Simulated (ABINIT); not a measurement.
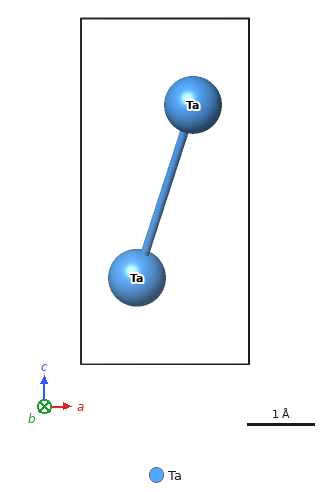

The starting structure (ball-and-stick view of the cell of the calculation, along the b axis). An atom can appear more than once, as a periodic image. Near neighbours in the periodic cell (some may lie outside the picture): Ta has 12 Ta at 2.90 to 3.08 Å.

**Run report: Ta, geometry relaxation**

The run: geometry relaxation of Ta (P6₃/mmc, 2 atoms in the cell). Method and program: Kohn-Sham DFT of a periodic cell, PBE, JTH PAW PBE v2.0, no spin polarisation (ABINIT 10.8.3).

The structure derives from a Materials Project entry. The input holds or restrains some coordinates.

Output:
```
Step          Energy          fmax
LBFGS:    0    -3208.813327        0.149637
LBFGS:    1    -3208.813651        0.085215
LBFGS:    2    -3208.813871        0.030317
LBFGS:    3    -3208.812807        0.024403
LBFGS:    4    -3208.813859        0.000723
converged True
cell (A) [[2.89244, 0.0, 0.0], [-1.44622, 2.50493, 0.0], [0.0, 0.0, 5.16843]]
energy -3208.813859 eV
forces (eV/A)
[[0. 0. 0.]
 [0. 0. 0.]]
stress (GPa, Voigt, tension positive) [-0.0062 -0.0062 -0.0018  0.      0.     -0.    ]
```

Trajectory as extended XYZ (Å, eV, eV/Å), 5 frames, from step=0 to step=4:
```
2
Lattice="2.9004 0.0000 0.0000 -1.4502 2.5118 0.0000 0.0000 0.0000 5.1663" Properties=species:S:1:pos:R:3:forces:R:3 step=0 energy=-3208.81333
Ta    0.0000    1.6745    1.2916    0.0000   0.0000   0.0000
Ta    1.4502    0.8373    3.8747    0.0000   0.0000   0.0000
2
Lattice="2.8973 0.0000 0.0000 -1.4486 2.5091 0.0000 0.0000 0.0000 5.1644" Properties=species:S:1:pos:R:3:forces:R:3 step=1 energy=-3208.81365
Ta    0.0000    1.6727    1.2911    0.0000   0.0000   0.0000
Ta    1.4486    0.8364    3.8733    0.0000   0.0000   0.0000
2
Lattice="2.8933 0.0000 0.0000 -1.4466 2.5056 0.0000 0.0000 0.0000 5.1635" Properties=species:S:1:pos:R:3:forces:R:3 step=2 energy=-3208.81387
Ta    0.0000    1.6704    1.2909    0.0000   0.0000   0.0000
Ta    1.4466    0.8352    3.8727    0.0000   0.0000   0.0000
2
Lattice="2.8930 0.0000 0.0000 -1.4465 2.5054 0.0000 0.0000 0.0000 5.1646" Properties=species:S:1:pos:R:3:forces:R:3 step=3 energy=-3208.81281
Ta    0.0000    1.6703    1.2912    0.0000   0.0000   0.0000
Ta    1.4465    0.8351    3.8735    0.0000   0.0000   0.0000
2
Lattice="2.8924 0.0000 0.0000 -1.4462 2.5049 0.0000 0.0000 0.0000 5.1684" Properties=species:S:1:pos:R:3:forces:R:3 step=4 energy=-3208.81386
Ta    0.0000    1.6700    1.2921    0.0000   0.0000   0.0000
Ta    1.4462    0.8350    3.8763    0.0000   0.0000   0.0000
```

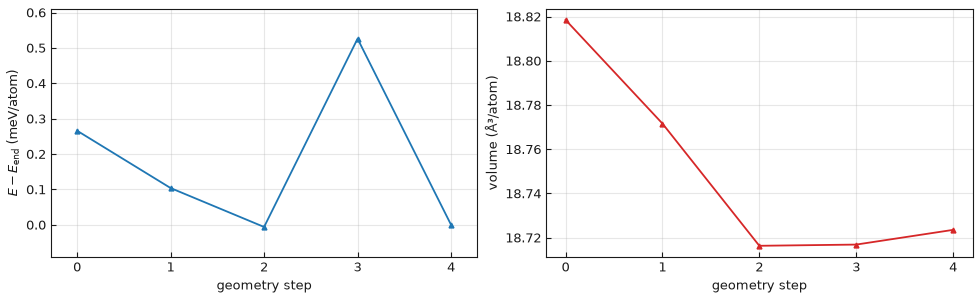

Progress of the restrained relaxation, step by step (steps are counted from 0). The atoms keep their places relative to the cell (all moves are under 0.005 Å). The energy falls by 0.3 meV per atom in 4 geometry steps. All forces vanish by symmetry, so only the cell relaxes.

The run was set up as follows.

The input:
```python
import json, os
import numpy as np
from ase.constraints import FixSymmetry
from ase.optimize import LBFGS
from ase.filters import FrechetCellFilter
from ase.units import GPa
from ase.calculators.abinit import Abinit, AbinitProfile
from ase import Atoms

atoms = Atoms(['Ta', 'Ta'],
              cell=[[2.9003720726, 0.0, 0.0], [-1.4501860363, 2.5117958953, 0.0], [0.0, 0.0, 5.166274]],
              scaled_positions=[[0.3333333333, 0.6666666667, 0.25], [0.6666666667, 0.3333333333, 0.75]],
              pbc=True)

profile = AbinitProfile(command='abinit', pp_paths=[os.path.abspath('pseudos')])
params = dict(
    pps='pawxml', xc='PBE',
    chksymtnons=0,
    tolsym=1e-05,
    ecut=517.0163,
    pawecutdg=1034.0327,
    pawxcdev=0,
    kptopt=1,
    ngkpt=[11, 11, 5],
    nshiftk=1,
    shiftk=[0.0, 0.0, 0.0],
    ixc=11,
    nband=17,
    occopt=3,
    tsmear=0.05,
    nstep=100,
    tolvrs=1e-09,
    prtwf=0,
    prtden=0,
    ecutsm=0.5,
)

atoms.calc = Abinit(profile=profile, directory='run', **params)
atoms.set_constraint(FixSymmetry(atoms, symprec=1e-4))
opt = LBFGS(FrechetCellFilter(atoms), trajectory='opt.traj')
converged = opt.run(fmax=0.01, steps=30)
print('converged', converged)
print('cell (A)', np.round(atoms.cell[:], 5).tolist())
energy = atoms.get_potential_energy()
forces = atoms.get_forces()
stress = atoms.get_stress()
print(f'energy {energy:.6f} eV')
print('forces (eV/A)')
print(np.round(forces, 5))
print('stress (GPa, Voigt, tension positive)', np.round(stress / GPa, 4))
json.dump(dict(energy=energy, forces=forces.tolist(), stress=stress.tolist(), cell=atoms.cell.tolist(), frac=atoms.get_scaled_positions(wrap=False).tolist()), open('results.json', 'w'))
```

File abinit.in:
```
chksymtnons 0
ecut 517.0163 eV
ecutsm 0.5
ixc 11
kptopt 1
natom 2
nband 17
ngkpt
11 11 5
nshiftk 1
nsppol 1
nstep 100
occopt 3
pawecutdg 1034.0327 eV
pawxcdev 0
prtden 0
prtwf 0
shiftk
0.0 0.0 0.0
tolsym 1e-05
tolvrs 1e-09
tsmear 0.05 eV
#Definition of the unit cell
acell
1.00000000000000 1.00000000000000 1.00000000000000 Angstrom
rprim
2.89243993327482 0.00000000000000 0.00000000000000
-1.44621996663741 2.50492646113656 0.00000000000000
0.00000000000000 0.00000000000000 5.16842918749933
chkprim 0 # Allow non-primitive cells
#Definition of the atom types
ntypat 1
znucl 73
#Enumerate different atomic species
typat
 1 1
pseudos "./pseudos/Ta.GGA_PBE-JTH.xml"
#Definition of the atoms
xcart
-0.00000000027330 3.15574998476445 2.44172891628891
2.73295965438842 1.57787499246112 7.32518674886671
chkexit 1 # abinit.exit file in the running directory terminates after the current SCF
```

Command:
```bash
python run.py
```

Summary:

- outcome: converged under the restraints of the input
- space group (tolerance 0.01 Å): P6₃/mmc (194)
- electrons treated: 26
- free energy: −3208.8139 eV
- gap on the k-point mesh: none (metallic)
- pressure: 0.00 GPa
- final volume: 37.45 Å³
- largest force (length of the vector) at the end, held atoms and coordinates included: under 0.001 eV/Å
- final cell: a = 2.892 Å, b = 2.892 Å, c = 5.168 Å, α = 90.00°, β = 90.00°, γ = 120.00°
- hardware: 1 thread of Arm Neoverse V1, 24 GiB of memory available, shared host
- wall time: 2.4 min
- peak memory: 0.12 GiB

Notes:

Spin–orbit coupling is left out, which matters for Ta.
